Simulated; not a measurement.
# GaAgSe2 (I-42d): a series of runs

Runs on GaAgSe2. Level: revPBE+D4. Tasks: single point.

Program: an electronic-structure code. These are calculated values, not measurements. Logs are shortened: lines on timing, memory, paths and dates and some standing lists are left out, and cuts for length are marked.

### 1 The structure

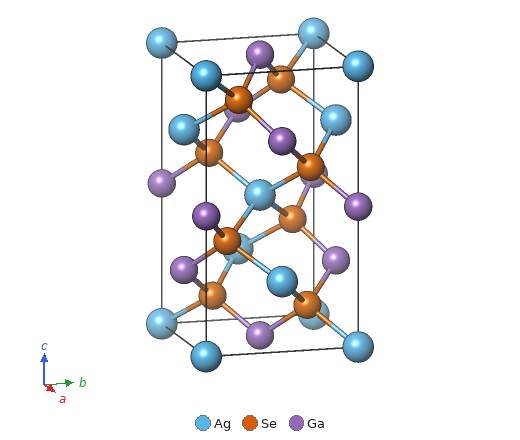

The structure, seen slightly off an axis (silver blue, selenium orange, gallium purple).

### 2 Single point, revPBE+D4

The input, input.yaml:

```yaml
crystal:
  lattice:
    - [-2.99605, 2.99605, 5.4415]
    - [2.99605, -2.99605, 5.4415]
    - [2.99605, 2.99605, -5.4415]
  atoms:
    - { symbol: Ag, position: [0.75, 0.25, 0.5] }
    - { symbol: Ag, position: [0.0, 0.0, 0.0] }
    - { symbol: Se, position: [0.1633, 0.625, 0.0383] }
    - { symbol: Se, position: [0.875, 0.8367, 0.4617] }
    - { symbol: Se, position: [0.5867, 0.125, 0.9617] }
    - { symbol: Se, position: [0.375, 0.4133, 0.5383] }
    - { symbol: Ga, position: [0.25, 0.75, 0.5] }
    - { symbol: Ga, position: [0.5, 0.5, 0.0] }
hamiltonian:
  xc: revpbe
  pseudopotentials: { kind: paw, core: small }
  dispersion: d4
kpoints:
  mp_grid: { grid: [6, 6, 6] }
scf:
  occupations: { method: fermi_dirac, width: 0.1 }
output:
  forces: true
  stress: true
  eigenvalues: true
```

Potentials or basis: built-in PAW.

Started as:

```bash
$ dft run input.yaml --threads 4 --pin off --max-ram 10240MiB --backend cpu --events-out ev --progress --plain --runs-dir out
```

Output:

```text
Warning: of Ag, Ga the run reads no dataset of the core that `hamiltonian.pseudopotentials.core` asks for: this build lists none beside the file that it uses, or the input names that file
Warning: RAYON_NUM_THREADS=4 ignored (pool sized by the plan → 4); use --threads N
Engine: dft, aarch64-unknown-linux-gnu
Pseudopotentials: kind: paw
Pseudopotential: Ag, paw, valence charge 19, recommended cutoff 420 eV (normal), Ag.paw
Pseudopotential: Se, paw, valence charge 16, recommended cutoff 420 eV (normal), Se.paw
Pseudopotential: Ga, paw, valence charge 13, recommended cutoff 420 eV (normal), Ga.paw
Functional definition: revPBE
  parameter kappa = 1.245
  parameter beta = 0.06672455060314922
  exchange = pbe_x(kappa = kappa, mu = beta*pi^2/3)
  correlation = pbe_c(beta = beta)
Crystal: 8 atoms, lattice volume = 195.378 Å³
Basis set: ecut = 420 eV, 3827 PW (Γ), exchange–correlation on 96×96×96 points (8 copies of the dense FFT grid, shifted against one another)
Bands: 77, of which v1, the nominal top of the filled ones, is band 64 counted from 1 (63 counted from 0)
Symmetry: 8 space group operations
Space group: I-42d (ITA 122), of the structure as read, at distance tolerance 5.8e-5 Å
k-points: 30 of 216 (time reversal used)
Non-local potential: Ag, projectors of the file, l = 0: 3, l = 1: 2, l = 2: 2, l = 3: 1
Non-local potential: Se, projectors of the file, l = 0: 2, l = 1: 2, l = 2: 3, l = 3: 1
Non-local potential: Ga, projectors of the file, l = 0: 2, l = 1: 2, l = 2: 3, l = 3: 1
PAW form: soft (Blöchl's): semilocal exchange-correlation on the pseudo side does not see the compensation charge
[... 27 lines left out ...]
Fermi energy:    8.545166 eV
--- Per-component energies (eV) ---
  E_band       = -2405.882122
  E_kinetic    = 1763.793454
  E_local      = -20476.417487  (includes V_loc(G=0)·N_el)
  E_nonlocal   = -1373.351603
  E_hartree    = 9714.036061
  E_xc         = -924.539201
  E_vxc        = -976.272369  (∫ρ·V_xc dr)
  E_paw        = -19468.123562  (= ΣΔE_a)
  E_vpaw       = -771.701497  (= ΣTr[D̂ρ^β])
  E_aug_tail   = -0.001938  (compensation charges beyond the density's cutoff)
  E_ewald      = -13897.770180
  E_disp       = -5.245025  (pairwise vdW)
  E_core_change = -1.127375  (= ΣΔE_core)
  E_smearing   = -0.001386  (= −TS)
  E_closure    = 0.000000  (closes the sum)
  Σ components = -44668.748242   (vs F -44668.748242, Δ=0.00e0)
--- Forces (eV/Å), atoms counted from 1 ---
  atom   1  Ag     0.00000000    -0.00000000     0.00000000
  atom   2  Ag     0.00000000     0.00000000     0.00000000
  atom   3  Se    -0.00000000    -0.53043193     0.00000000
  atom   4  Se     0.53043193     0.00000000     0.00000000
  atom   5  Se    -0.00000000     0.53043193     0.00000000
  atom   6  Se    -0.53043193    -0.00000000     0.00000000
  atom   7  Ga     0.00000000     0.00000000    -0.00000000
  atom   8  Ga     0.00000000    -0.00000000     0.00000000
  max |Σ_I F_I| component: 9.54e-18 eV/Å
--- Stress (GPa, compression-positive) ---
        0.285166       0.000000       0.000000
        0.000000       0.285166      -0.000000
        0.000000      -0.000000       0.007483
  P = ⅓ Tr σ = 0.1926 GPa (1.926 kbar)
--- Band table (eV; the first three rows and the last of 30) ---
  k-point 0: bands = ["-82.4981", "-82.4981", "-46.0289", "-46.0282", "-46.0036", "-46.0036", "-46.0032", "-46.0032", "-39.2617", "-39.2617", "-39.2617", "-39.2617", "-39.2582", "-39.2581", "-39.2579", "-39.2579", "-39.1985", "-39.1984", "-39.1983", "-39.1983", "-39.1597", "-39.1595", "-39.1593", "-39.1593", "-39.1490", "-39.1490", "-39.1489", "-39.1489", "-7.0009", "-6.9985", "-6.9985", "-6.8406", "-6.8247", "-6.8247", "-6.7702", "-6.7620", "-6.7602", "-6.7475", "-5.7408", "-4.2554", "-4.2554", "-4.1957", "0.6593", "2.8885", "3.6735", "3.7432", "3.9753", "3.9753", "4.2063", "4.3440", "4.3440", "4.5412", "4.8903", "4.8903", "4.9967", "5.0941", "5.5426", "5.6813", "6.2555", "6.2840", "6.2840", "7.8421", "7.8421", "8.0974", "8.7268", "10.6942", "11.1966", "12.5669", "12.6659", "12.6659", "13.2763", "13.5606", "13.6931", "13.6931", "15.8275", "15.8275"]
  k-point 1: bands = ["-82.4981", "-82.4981", "-46.0289", "-46.0282", "-46.0036", "-46.0036", "-46.0032", "-46.0032", "-39.2617", "-39.2617", "-39.2617", "-39.2616", "-39.2582", "-39.2581", "-39.2580", "-39.2580", "-39.1984", "-39.1984", "-39.1983", "-39.1983", "-39.1596", "-39.1595", "-39.1593", "-39.1593", "-39.1490", "-39.1490", "-39.1489", "-39.1489", "-7.0023", "-7.0009", "-6.9902", "-6.8447", "-6.8387", "-6.8260", "-6.7689", "-6.7609", "-6.7604", "-6.7484", "-5.6206", "-4.3644", "-4.2973", "-4.2102", "0.7955", "2.5866", "3.6267", "3.7540", "3.8400", "4.0780", "4.3307", "4.4599", "4.6017", "4.7018", "4.7324", "4.9404", "5.0486", "5.3014", "5.3673", "5.5178", "5.9905", "6.6105", "6.6649", "6.7460", "7.7535", "7.7721", "9.7705", "11.0018", "11.9127", "11.9337", "12.3500", "13.0455", "13.5744", "13.5897", "13.6661", "14.0568", "15.2943", "15.2945"]
  k-point 2: bands = ["-82.4981", "-82.4981", "-46.0287", "-46.0284", "-46.0035", "-46.0035", "-46.0033", "-46.0033", "-39.2617", "-39.2617", "-39.2617", "-39.2616", "-39.2581", "-39.2581", "-39.2580", "-39.2580", "-39.1984", "-39.1984", "-39.1983", "-39.1983", "-39.1595", "-39.1595", "-39.1594", "-39.1594", "-39.1490", "-39.1490", "-39.1489", "-39.1489", "-7.0051", "-7.0045", "-6.9672", "-6.8858", "-6.8368", "-6.8293", "-6.7659", "-6.7612", "-6.7581", "-6.7508", "-5.3164", "-4.6207", "-4.3621", "-4.2731", "1.1406", "2.0842", "3.5156", "3.8161", "3.8507", "4.1508", "4.3066", "4.4334", "4.4867", "4.6144", "4.8246", "4.9109", "5.1052", "5.4087", "5.4448", "5.6350", "6.4034", "6.5104", "6.7554", "7.0560", "7.4788", "7.5847", "10.3660", "10.8535", "11.6219", "11.6337", "13.0728", "13.2333", "13.2902", "13.8502", "13.9279", "14.0891", "14.9433", "15.4676"]
  k-point 29: bands = ["-82.4981", "-82.4981", "-46.0285", "-46.0285", "-46.0036", "-46.0036", "-46.0031", "-46.0031", "-39.2617", "-39.2617", "-39.2616", "-39.2616", "-39.2582", "-39.2582", "-39.2579", "-39.2579", "-39.1984", "-39.1984", "-39.1983", "-39.1983", "-39.1596", "-39.1596", "-39.1593", "-39.1593", "-39.1490", "-39.1490", "-39.1489", "-39.1489", "-7.0006", "-7.0006", "-6.9396", "-6.9396", "-6.8190", "-6.8190", "-6.7695", "-6.7695", "-6.7515", "-6.7515", "-5.0487", "-5.0487", "-4.2769", "-4.2769", "1.6722", "1.6722", "3.9047", "3.9047", "4.2114", "4.2114", "4.2816", "4.2816", "4.6805", "4.6805", "4.9354", "4.9354", "4.9739", "4.9739", "5.4105", "5.4105", "6.6828", "6.6828", "6.7758", "6.7758", "7.2418", "7.2418", "10.8819", "10.8819", "11.0748", "11.0748", "11.7563", "11.7563", "12.5662", "12.5662", "15.1590", "15.1590", "15.4997", "15.4997"]
```

Run time: 12 s. Hardware: 4 threads of Arm Neoverse V1, shared host; peak memory 0.8 GiB.

What came out:

| Property | Result |
| --- | --- |
| Free energy | -44668.7482 eV |
| Pressure | 0.2 GPa |
| Largest force | 0.530 eV/Å |
| Band gap on the k mesh | 0.63 eV, direct |

Forces on the atoms (eV/Å):
```
Ag   0.000  0.000  0.000
Ag   0.000  0.000  0.000
Se   0.000 -0.530  0.000
Se   0.530  0.000  0.000
Se   0.000  0.530  0.000
Se  -0.530  0.000  0.000
Ga   0.000  0.000  0.000
Ga   0.000  0.000  0.000
```

Stress tensor (GPa, compression positive):
```
0.29 0.00 0.00
0.00 0.29 0.00
0.00 0.00 0.01
```

### 3 Single point, revPBE+D4

The input, input.yaml:

```yaml
crystal:
  lattice: { a: 5.9921, b: 5.9921, c: 10.883, alpha: 90.0, beta: 90.0, gamma: 90.0 }
  space_group: 122
  reduce_to_primitive: true
  atoms:
    - { symbol: Ag, wyckoff: "4a", position: [0.0, 0.5, 0.25] }
    - { symbol: Se, wyckoff: "8d", position: [0.25, 0.7883, 0.375] }
    - { symbol: Ga, wyckoff: "4b", position: [0.5, 0.0, 0.25] }
hamiltonian:
  xc: revpbe
  pseudopotentials: { kind: paw, core: small }
  dispersion: d4
kpoints:
  mp_grid: { grid: [6, 6, 6] }
scf:
  occupations: { method: fermi_dirac, width: 0.1 }
output:
  forces: true
  stress: true
  eigenvalues: true
  write_density: true
  write_potential: true
  elf: true
  volumetric_format: npy
```

Potentials or basis: built-in PAW.

Started as:

```bash
$ dft run input.yaml --threads 4 --pin off --max-ram 10240MiB --backend cpu --events-out ev --progress --plain --runs-dir out
```

Run time: 19 s. Hardware: 4 threads of Arm Neoverse V1, shared host; peak memory 0.82 GiB.

It converged, with:

- Free energy: -44668.7482 eV
- Pressure: 0.2 GPa
- Largest force: 0.530 eV/Å
- Band gap on the k mesh: 0.63 eV, direct

Forces in eV/Å, atoms in the order of the input:
```
Ag   0.000  0.000  0.000
Ag   0.000  0.000  0.000
Se   0.000 -0.530  0.000
Se   0.530  0.000  0.000
Se   0.000  0.530  0.000
Se  -0.530  0.000  0.000
Ga   0.000  0.000  0.000
Ga   0.000  0.000  0.000
```

Stress tensor (GPa, compression positive):
```
0.29 0.00 0.00
0.00 0.29 0.00
0.00 0.00 0.01
```

Levels at points of the mesh, in eV from the valence-band top:
```tsv
k point	band 61	band 62	band 63	band 64	band 65	band 66	band 67	band 68
(0.00, 0.00, 0.00)	-1.81	-0.26	-0.26	0.00	0.63	2.60	3.10	4.47
(0.00, 0.00, -0.50)	-0.83	-0.83	-0.50	-0.50	1.92	1.92	3.53	3.53
(0.00, -0.50, 0.00)	-1.54	-1.43	-0.74	-0.37	2.56	3.02	3.88	4.52
(-0.50, -0.50, -0.50)	-1.32	-1.32	-0.86	-0.86	2.78	2.78	2.98	2.98
```

Axes a, b and c in the maps are those of the conventional cell.

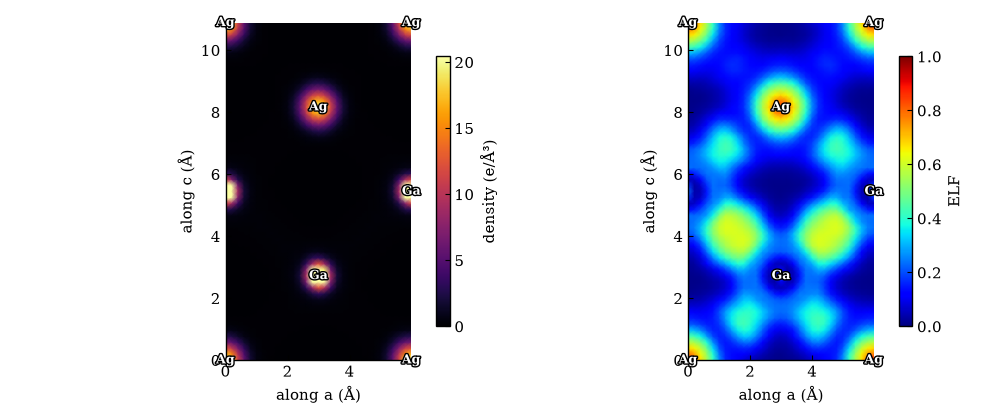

Density (left) and ELF (right) in the ac plane at y = 0.000 (fractional), which holds Ag and Ga. Only atoms in the plane are labelled; the density scale stops at 20.43 e/Å³. Both are smooth pseudo-fields of the valence electrons: close to the nuclei they are not physical.

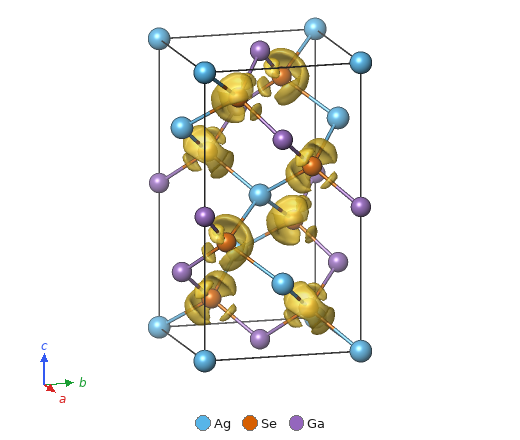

Surface of ELF = 0.78, just under the lower of the main maxima, in one cell; it is cut at the cell's faces.

ELF peaks at 0.84 in the shell around Se, 0.8 Å from Se.
